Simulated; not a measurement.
# Geometry relaxation of MoSe₂ (part 1 of 2)

MoSe₂ (R3m, 3 atoms in the cell), computed with DFT PBE, scalar-relativistic, plane waves, PAW, spin-polarised.

The structure derives from an entry of the Crystallography Open Database. Figures and captions count atoms from 1; the log counts them from 0 in places.

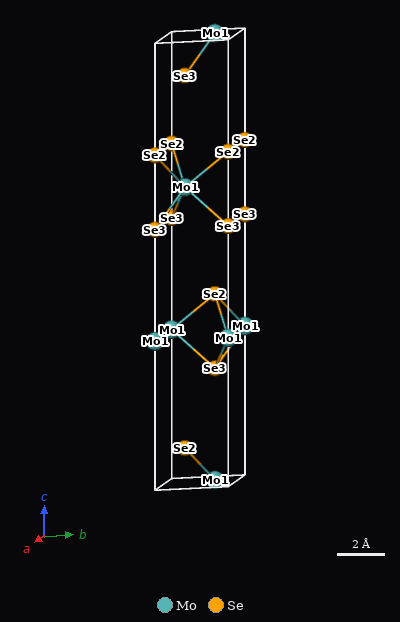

Fig. 1: The structure as given in the input (ball-and-stick view of the cell 3 times as large as that of the calculation, set on its symmetry axes, seen slightly off an axis; atoms are numbered from 1 in the order of the input). An atom can appear more than once, as a periodic image.

### Summary

| quantity | value |
| --- | --- |
| outcome | converged |
| space group (tolerance 0.01 Å) | R3m (160) |
| electrons treated | 46 |
| free energy | −15896.1767 eV |
| Fermi energy | 12.839 eV |
| gap on the k-point mesh | 0.89 eV |
| net moment of the cell | 0.00 μB |
| integrated absolute moment | 0.00 μB |
| pressure | 2.76 GPa |
| final volume | 60.67 Å³ |
| largest force (length of the vector) at the end | 0.004 eV/Å |
| final cell | a = 6.738 Å, b = 6.738 Å, c = 6.738 Å, α = 28.28°, β = 28.28°, γ = 28.28° |
| hardware | 4 threads of Arm Neoverse V2, 24 GiB of memory available, shared host |
| wall time | 62 s (CPU time 4 min) |
| peak memory | 0.74 GiB |

### Notes

Warnings of the run: some starting moments were not kept.

### The input
```yaml
crystal:
  lattice:
    - [1.6460005316, 0.95031885, 6.4639983713]
    - [-1.6460005316, 0.95031885, 6.4639983713]
    - [0.0, -1.9006377, 6.4639983713]
  atoms:
    - { symbol: Mo, position: [0.6667, 0.6667, 0.6667], spin: 0.05 }
    - { symbol: Se, position: [0.2503666667, 0.2503666667, 0.2503666667] }
    - { symbol: Se, position: [0.4167, 0.4167, 0.4167] }
basis:
  ecutwfc: 420
  ecutrho_ratio: 4
kpoints:
  mp_grid: { grid: [12, 12, 12] }
hamiltonian:
  xc: pbe
scf:
  occupations: { method: gaussian, width: 0.05 }
  lower_state_search: "off"
output:
  forces: true
  stress: true
  eigenvalues: true
  populations: true
magnetization:
  spin_polarized: true
relax:
  f_tol: 0.02
  max_steps: 40
  cell: { stress_tol: 0.2, fix: [volume] }
checkpoint:
  read: start.run
  write: ck
  compress: false
  write_wavefunctions: false
  write_every: 100000
```

Command:
```bash
dft run input.yaml --threads 4 --pin off --max-ram 9216MiB --backend cpu --events-out ev --progress --plain --runs-dir out
```

### The program's output
```
Warning: checkpoint.read: spin seed differs: saved f585175c40f3…, current f586ef76afa8…; the loaded state replaces the seed-built initial guess (but the starting_ns of a DFT+U solve that opens without the state's occupation matrices), so the run may converge into the producing seed's basin, or, where the symmetry group that follows from this deck's starting moments and starting_ns does not hold the saved magnetisation, lose that magnetisation at its first build. Where atoms have moved since the state was saved, this difference can also decide whether moments are moved with them. A self-consistent run of this deck without the state starts from its starting moments and, under a DFT+U term, its starting_ns
basis.fft_grid_basis auto: the FFT boxes are laid along the combinations [[1, 0, -1], [0, 1, -1], [0, 0, 1]] of the cell's own vectors, 3.292, 3.292 and 6.738 Å long. The dense box has 24×24×48 points. Along the cell's own vectors, as sized, it would have 48×48×48, 4.00 times as many. Of the 6 symmetry operations that the crystal satisfies within crystal.symmetry.tolerance (time reversal apart; of a slab, those that keep its plane) the dense box along the cell's own vectors carries 6, and the one as laid loses 4 of those. basis.fft_grid_basis: typed keeps the cell's own vectors: state it where this run's energies or levels are differenced outside the engine with another run's, or held beside a run that keeps those vectors.
Engine: dft, aarch64-unknown-linux-gnu
Pseudopotentials: kind: paw
Pseudopotential: Mo, paw, valence charge 14, recommended cutoff 420 eV (normal), Mo.paw
Pseudopotential: Se, paw, valence charge 16, recommended cutoff 420 eV (normal), Se.paw
Functional definition: PBE
  parameter kappa = 0.804
  parameter beta = 0.06672455060314922
  exchange = pbe_x(kappa = kappa, mu = beta*pi^2/3)
  correlation = pbe_c(beta = beta)
Crystal: 3 atoms, lattice volume = 60.667 Å³
Basis set: ecut = 420 eV, 1209 PW (Γ), FFT grids on a1−a3, a2−a3, a3, exchange–correlation on 48×48×96 points (8 copies of the dense FFT grid, shifted against one another)
Bands: 28, of which v1, the nominal top of the filled ones, is band 23 counted from 1 (22 counted from 0)
Symmetry: 6 space group operations
Space group: R3m (ITA 160), of the structure as read, at distance tolerance 3.9e-5 Å
Magnetic group: BNS 160.65 (UNI 1295), of the structure as read, at distance tolerance 3.9e-5 Å
k-points: 189 of 1728 (time reversal used)
Non-local potential: Mo, projectors of the file, l = 0: 3, l = 1: 2, l = 2: 2, l = 3: 1
Non-local potential: Se, projectors of the file, l = 0: 2, l = 1: 2, l = 2: 3, l = 3: 1
PAW form: soft (Blöchl's): semilocal exchange-correlation on the pseudo side does not see the compensation charge
PAW one-centre angular grid: Mo, 590 points (default); XC on 64 Gauss nodes
PAW one-centre angular grid: Se, 590 points (default); XC on 64 Gauss nodes
Initial density: read from a saved state, or passed on in memory by an earlier SCF of this step, an earlier step, the calling program or the single point that the run made first
Stability of the state it starts from, as read at its close in the collinear treatment: not read negative (Ritz values of 1 − χ₀K, real part plus size of imaginary part, from 0.88 to 0.95, by its mixing steps under the symmetry group of the SCF that read it); its run was given moments
Starting moments: Σ|m| = 0.05 μB on 1 of 3 sites; this step starts from the density that it was given
Initial wavefunctions: pseudopotential atomic-orbital guess
Functional: x = pbe(κ = 0.804, μ = 0.2195149727645171), c = pbe(β = 0.06672455060314922)
iter 1 solved again at ethr=1.56e-7 eV; its pass at ethr=3.10e-3 eV (dr2=7.17e-5 eV) is discarded
SCF iter   1: F=—  HF=-15896.115576 eV  |F-HF|=—  |Δ(HF+E_count)|=         —  Δρ=1.33e-6 (↑1.33e-6 ↓1.13e-6)  dr2=1.10e-8  dr2_m=9.93e-12  M=0.000 μB ∫|m|=0.000 μB  β_m=0.30  ethr=1.56e-7  ⟨swp⟩=4.0  Hψ=69194  notcnv=0
eigensolver tolerance schedule: the retry pair's looser diagonalisation over-reported the residual by 6493.45 of it (diagonalisation noise at 0.49 of the residual, at the tolerance the schedule requests for it); recorded, not acted on — ethr = c·dr2/N_el stays at c = 1.0e-1
preconditioner: auto → Resta (q_TF=auto, 2.605 Å⁻¹)  ε∞=6.3  [insulator: Δε(μ)=0.869 eV  Ē_g=8.778 eV  σ=0.050 eV  W_gap=1.00  n_scr=22 (ndim 8)  ℏωp=20.2 eV  f_vac=0.065  D(μ)=0.00/eV (n_scr^D=0)  ε∞_Penn≈6.3]
spin=Collinear: Resta preconditioning applied to the charge; magnetization (m = ρ↑ − ρ↓) channel mixes plain (no charge-response kernel on spin).
SCF iter   2: F=-15896.115576 eV  HF=-15896.115576 eV  |F-HF|=1.25e-9  |Δ(HF+E_count)|=   1.65e-8  Δρ=8.08e-7 (↑8.08e-7 ↓7.14e-7)  dr2=1.61e-9  dr2_m=6.38e-12  M=0.000 μB ∫|m|=0.000 μB  ethr=2.40e-11  ⟨swp⟩=6.6  Hψ=43812  notcnv=0
WARN: the starting moments were not kept: the SCF closed with an absolute magnetisation of 4.4e-6 μB, where they sum to 0.05 μB in size (1 site). That is at most 0.1 of that sum. Measured as dr2_m measures the in/out step, that magnetisation stands 1.9e-12 eV from none, at or under the dr2_threshold of 1.0e-7 eV: it is no larger than a step whose dr2_m would equal this threshold. The system may hold no moment; this SCF shows only that its start led to no more than that. This SCF took its magnetisation from a saved state (the deck's checkpoint.read, a session's seed or a resume), or from the single point or search that the run made first, and not from the starting moments. Where the run's atoms have moved since that state, how it is taken is a key of its own (checkpoint.density_extrapolation: follow_atoms, where typed, takes the whole of its magnetisation to them with its atoms, but for some exceptions; the density_extrapolation keyword of a session's seed is the same key). To be rid of a resumed run's state, run its deck in a fresh run directory. To be rid of the state of a single point that the run made first, give starting moments in the input or, where a deck that gives them still makes one, type scf.lower_state_search: off. To try another start, run it without that state.
SCF 1 converged in 2 iterations: F = -15896.115576 eV  dr2 = 1.61e-9
  greatest PAW one-centre occupation: 1.000 electrons in one spin orbital (limit 2), on the Se atom at site 1 (counted from 0), in its partial waves of l = 2
relax step   1: F+E_penalty+E_count = -15896.11557604 eV  Δ(F+E_penalty+E_count) = +0.000e0 eV  max|allowed force component| = 1.123e0 eV/Å  Δτ_max = 0.0000 Å  P = +7.684 GPa  Ω = 60.667 Å³  fix = [volume]  reactions: volume +7.684 GPa  (2 SCF iters, dr2 threshold 1.00e-7 eV, accepted)
Basis set: ecut = 420 eV, 1203 PW (Γ), FFT grids on a1−a3, a2−a3, a3, exchange–correlation on 48×48×96 points (8 copies of the dense FFT grid, shifted against one another)
Initial density: handed on by an earlier stage of this run
Initial wavefunctions: those handed on with the density
iter 1 solved again at ethr=1.57e-4 eV; its pass at ethr=3.10e-3 eV (dr2=7.21e-2 eV) is discarded
SCF iter   1: F=—  HF=-15896.115070 eV  |F-HF|=—  |Δ(HF+E_count)|=         —  Δρ=4.35e-3 (↑4.34e-3 ↓4.35e-3)  dr2=6.63e-2  dr2_m=1.24e-7  M=0.000 μB ∫|m|=0.000 μB  β_m=0.30  ethr=1.57e-4  ⟨swp⟩=1.0  Hψ=48550  notcnv=0
preconditioner: auto → Resta (q_TF=auto, 2.605 Å⁻¹)  ε∞=6.8  [insulator: Δε(μ)=0.854 eV  Ē_g=8.415 eV  σ=0.050 eV  W_gap=1.00  n_scr=22 (ndim 8)  ℏωp=20.2 eV  f_vac=0.028  D(μ)=0.00/eV (n_scr^D=0)  ε∞_Penn≈6.8]
spin=Collinear: Resta preconditioning applied to the charge; magnetization (m = ρ↑ − ρ↓) channel mixes plain (no charge-response kernel on spin).
SCF iter   2: F=—  HF=-15896.107250 eV  |F-HF|=—  |Δ(HF+E_count)|=   7.82e-3  Δρ=2.52e-3 (↑2.52e-3 ↓2.52e-3)  dr2=1.23e-2  dr2_m=6.97e-8  M=0.000 μB ∫|m|=0.000 μB  β_m=0.40  ethr=1.44e-4  ⟨swp⟩=2.0  Hψ=12138  notcnv=0
SCF iter   3: F=—  HF=-15896.105523 eV  |F-HF|=—  |Δ(HF+E_count)|=   1.73e-3  Δρ=1.37e-3 (↑1.36e-3 ↓1.37e-3)  dr2=3.78e-3  dr2_m=2.26e-8  M=0.000 μB ∫|m|=0.000 μB  β_m=0.61  ethr=2.66e-5  ⟨swp⟩=1.7  Hψ=11228  notcnv=0
SCF iter   4: F=—  HF=-15896.104959 eV  |F-HF|=—  |Δ(HF+E_count)|=   5.64e-4  Δρ=2.57e-4 (↑2.57e-4 ↓2.57e-4)  dr2=1.67e-4  dr2_m=2.22e-10  M=0.000 μB ∫|m|=0.000 μB  β_m=0.65  ethr=8.21e-6  ⟨swp⟩=2.0  Hψ=14564  notcnv=0
SCF iter   5: F=—  HF=-15896.104946 eV  |F-HF|=—  |Δ(HF+E_count)|=   1.37e-5  Δρ=1.08e-4 (↑1.08e-4 ↓1.08e-4)  dr2=2.42e-5  dr2_m=2.05e-11  M=0.000 μB ∫|m|=0.000 μB  β_m=0.73  ethr=3.62e-7  ⟨swp⟩=2.0  Hψ=17457  notcnv=0
SCF iter   6: F=—  HF=-15896.104948 eV  |F-HF|=—  |Δ(HF+E_count)|=   2.24e-6  Δρ=2.81e-5 (↑2.81e-5 ↓2.81e-5)  dr2=3.18e-6  dr2_m=2.20e-12  M=0.000 μB ∫|m|=0.000 μB  β_m=0.86  ethr=5.26e-8  ⟨swp⟩=2.0  Hψ=17424  notcnv=0
SCF iter   7: F=-15896.104949 eV  HF=-15896.104949 eV  |F-HF|=4.38e-8  |Δ(HF+E_count)|=   1.35e-6  Δρ=5.82e-6 (↑5.82e-6 ↓5.82e-6)  dr2=1.30e-7  dr2_m=6.26e-14  M=0.000 μB ∫|m|=0.000 μB  ethr=6.52e-10  ⟨swp⟩=3.0  Hψ=41057  notcnv=0
the starting moments were not kept: the SCF closed with an absolute magnetisation of 2.2e-7 μB, where they sum to 0.05 μB in size (1 site). That is at most 0.1 of that sum. Measured as dr2_m measures the in/out step, that magnetisation stands 8.6e-15 eV from none, at or under the dr2_threshold of 3.0e-7 eV: it is no larger than a step whose dr2_m would equal this threshold.
SCF 2 converged in 7 iterations: F = -15896.104949 eV  dr2 = 1.30e-7
relax step   2: F+E_penalty+E_count = -15896.10494941 eV  Δ(F+E_penalty+E_count) = +1.063e-2 eV  max|allowed force component| = 1.020e0 eV/Å  Δτ_max = 0.1121 Å  P = -1.253 GPa  Ω = 60.667 Å³  energy of the carried Pulay correction = -4.210e-18 eV  fix = [volume]  (7 SCF iters, dr2 threshold 3.00e-7 eV, rejected (line search))
iter 1 solved again at ethr=2.80e-5 eV; its pass at ethr=3.10e-3 eV (dr2=1.29e-2 eV) is discarded
SCF iter   1: F=—  HF=-15896.178955 eV  |F-HF|=—  |Δ(HF+E_count)|=         —  Δρ=2.22e-3 (↑2.22e-3 ↓2.22e-3)  dr2=1.54e-2  dr2_m=7.98e-8  M=0.000 μB ∫|m|=0.000 μB  β_m=0.30  ethr=2.80e-5  ⟨swp⟩=1.9  Hψ=51600  notcnv=0
preconditioner: auto → Resta (q_TF=auto, 2.605 Å⁻¹)  ε∞=6.6  [insulator: Δε(μ)=0.925 eV  Ē_g=8.577 eV  σ=0.050 eV  W_gap=1.00  n_scr=22 (ndim 8)  ℏωp=20.2 eV  f_vac=0.044  D(μ)=0.00/eV (n_scr^D=0)  ε∞_Penn≈6.6]
spin=Collinear: Resta preconditioning applied to the charge; magnetization (m = ρ↑ − ρ↓) channel mixes plain (no charge-response kernel on spin).
SCF iter   2: F=—  HF=-15896.177082 eV  |F-HF|=—  |Δ(HF+E_count)|=   1.87e-3  Δρ=1.35e-3 (↑1.34e-3 ↓1.35e-3)  dr2=3.55e-3  dr2_m=4.60e-8  M=0.000 μB ∫|m|=0.000 μB  β_m=0.42  ethr=2.80e-5  ⟨swp⟩=1.3  Hψ=10687  notcnv=0
SCF iter   3: F=—  HF=-15896.176526 eV  |F-HF|=—  |Δ(HF+E_count)|=   5.55e-4  Δρ=6.83e-4 (↑6.81e-4 ↓6.83e-4)  dr2=9.90e-4  dr2_m=1.32e-8  M=0.000 μB ∫|m|=0.000 μB  β_m=0.59  ethr=7.71e-6  ⟨swp⟩=1.0  Hψ=10622  notcnv=0
SCF iter   4: F=—  HF=-15896.176354 eV  |F-HF|=—  |Δ(HF+E_count)|=   1.73e-4  Δρ=1.36e-4 (↑1.36e-4 ↓1.36e-4)  dr2=5.02e-5  dr2_m=1.72e-10  M=0.000 μB ∫|m|=0.000 μB  β_m=0.62  ethr=2.15e-6  ⟨swp⟩=2.0  Hψ=13212  notcnv=0
SCF iter   5: F=—  HF=-15896.176347 eV  |F-HF|=—  |Δ(HF+E_count)|=   6.21e-6  Δρ=5.97e-5 (↑5.96e-5 ↓5.97e-5)  dr2=6.87e-6  dr2_m=9.31e-12  M=0.000 μB ∫|m|=0.000 μB  β_m=0.73  ethr=1.09e-7  ⟨swp⟩=2.1  Hψ=18665  notcnv=0
SCF iter   6: F=—  HF=-15896.176348 eV  |F-HF|=—  |Δ(HF+E_count)|=   5.55e-7  Δρ=1.46e-5 (↑1.46e-5 ↓1.46e-5)  dr2=6.31e-7  dr2_m=1.57e-12  M=0.000 μB ∫|m|=0.000 μB  β_m=0.86  ethr=1.49e-8  ⟨swp⟩=2.8  Hψ=18630  notcnv=0
SCF iter   7: F=—  HF=-15896.176351 eV  |F-HF|=—  |Δ(HF+E_count)|=   2.59e-6  Δρ=3.45e-6 (↑3.45e-6 ↓3.44e-6)  dr2=5.83e-8  dr2_m=7.39e-14  M=0.000 μB ∫|m|=0.000 μB  β_m=0.92  ethr=1.37e-9  ⟨swp⟩=2.0  Hψ=13940  notcnv=0
SCF iter   8: F=—  HF=-15896.176351 eV  |F-HF|=—  |Δ(HF+E_count)|=   1.42e-8  Δρ=1.26e-6 (↑1.26e-6 ↓1.26e-6)  dr2=7.25e-9  dr2_m=6.66e-15  M=0.000 μB ∫|m|=0.000 μB  β_m=0.80  ethr=1.27e-10  ⟨swp⟩=2.0  Hψ=18473  notcnv=0
SCF iter   9: F=—  HF=-15896.176351 eV  |F-HF|=—  |Δ(HF+E_count)|=   1.72e-9  Δρ=5.80e-7 (↑5.79e-7 ↓5.80e-7)  dr2=9.66e-10  dr2_m=1.90e-15  M=0.000 μB ∫|m|=0.000 μB  β_m=0.90  ethr=1.58e-11  ⟨swp⟩=2.0  Hψ=18900  notcnv=0
SCF iter  10: F=-15896.176351 eV  HF=-15896.176351 eV  |F-HF|=3.27e-11  |Δ(HF+E_count)|=   1.02e-9  Δρ=1.29e-7 (↑1.29e-7 ↓1.29e-7)  dr2=8.25e-11  dr2_m=1.25e-16  M=0.000 μB ∫|m|=0.000 μB  ethr=1.04e-12  ⟨swp⟩=4.0  Hψ=37656  notcnv=0
the starting moments were not kept: the SCF closed with an absolute magnetisation of 6.9e-9 μB, where they sum to 0.05 μB in size (1 site). That is at most 0.1 of that sum. Measured as dr2_m measures the in/out step, that magnetisation stands 8.4e-18 eV from none, at or under the dr2_threshold of 4.8e-10 eV: it is no larger than a step whose dr2_m would equal this threshold.
SCF 3 converged in 10 iterations: F = -15896.176351 eV  dr2 = 8.25e-11
```
